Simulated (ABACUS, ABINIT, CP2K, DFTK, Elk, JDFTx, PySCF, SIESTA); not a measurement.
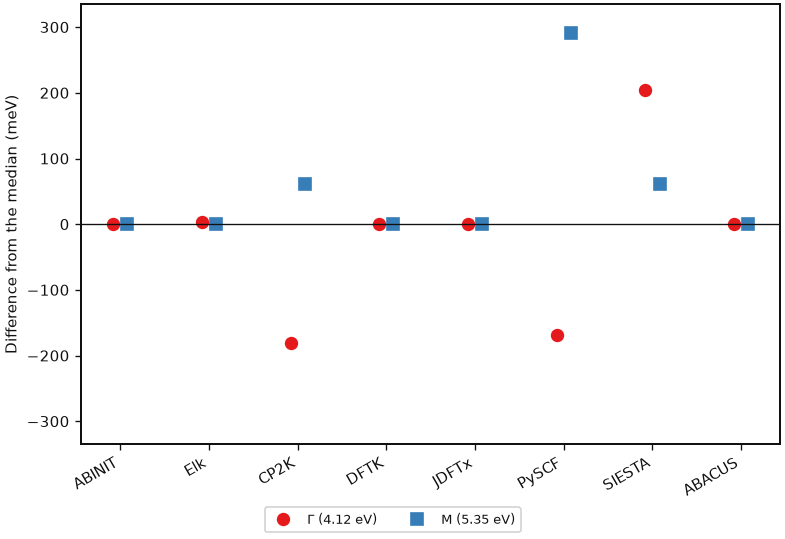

Lowest conduction level at each named k point, counted from the valence-band top at Γ, for CdI2-type MgBr₂, space group P-3m1 (No. 164), 3 atoms in the cell; a = 3.810 Å, c = 6.260 Å (hexagonal axes). Eight programs ran PBEsol (no spin polarisation, no spin-orbit coupling) on the same cell and 8×8×5 k mesh. The plot shows each result less the median of the plane-wave and all-electron runs, which the legend gives.

What spread should one expect between these programs?

The plane-wave and all-electron programs (Elk, ABACUS, JDFTx, DFTK and ABINIT) agree within 5 meV at these points; some share their pseudopotentials, which pulls the median their way. CP2K departs by up to −181 meV (at Γ), SIESTA departs by up to +204 meV (at Γ) and PySCF departs by up to +291 meV (at M).

| program | kind | valence electrons | Γ (eV) | M (eV) |
| --- | --- | --- | --- | --- |
| ABINIT | plane waves | 24 | 4.116 | 5.346 |
| Elk | all-electron | – | 4.120 | 5.346 |
| CP2K | local basis | 24 | 3.935 | 5.407 |
| DFTK | plane waves | 24 | 4.116 | 5.346 |
| JDFTx | plane waves | 24 | 4.116 | 5.346 |
| PySCF | local basis | 24 | 3.947 | 5.637 |
| SIESTA | local basis | 24 | 4.320 | 5.407 |
| ABACUS | plane waves | 24 | 4.116 | 5.346 |

Settings. PseudoDojo NC SR PBEsol v0.4.1 standard, 1143 eV cutoff, Fermi-Dirac smearing of 0.05 eV (ABINIT 10.8.3 (patched build)). all-electron APW+lo, Fermi-Dirac smearing of 0.05 eV (Elk 11.2.3 (patched build)). POTENTIAL_UZH Br GTH-PBE-q7, Mg GTH-PBE-q10; TZVP-MOLOPT-PBE-GTH basis, Fermi-Dirac smearing of 0.05 eV (CP2K 2026.2). dojo.nc.sr.pbesol.v0_4_1.standard.upf (PBEsol), 1143 eV cutoff, Fermi-Dirac smearing of 0.05 eV (DFTK 0.8.2). PseudoDojo-SR-PBEsol-0.4.1-standard with smoothed tails, 1143 eV cutoff, Fermi-Dirac smearing of 0.05 eV (JDFTx 1.7.0 (patched build)). DZVP-MOLOPT-SR/GTH-PBE (potentials made for PBE), 8×8×5 k mesh in the self-consistent step, Fermi-Dirac smearing of 0.05 eV (PySCF 2.14.0). PseudoDojo 0.4 standard (PBEsol files), Fermi-Dirac smearing of 0.05 eV (SIESTA 5.4.2). PseudoDojo NC SR 0.4.1 PBEsol standard, 1143 eV cutoff, Fermi-Dirac smearing of 0.05 eV (ABACUS).

The cell's inner coordinates are idealised or old. Spin-orbit coupling is left out, which matters for Br. LDA, GGA and most meta-GGA functionals understate gaps. CP2K, SIESTA and PySCF: the basis of atomic orbitals isn't converged, which shifts gaps and empty levels. CP2K and PySCF: the potentials were made for another functional.

Run times: PySCF, 5.1 min on 4 threads. Each time covers all that its run computed. The hosts were shared, so the times are rough.
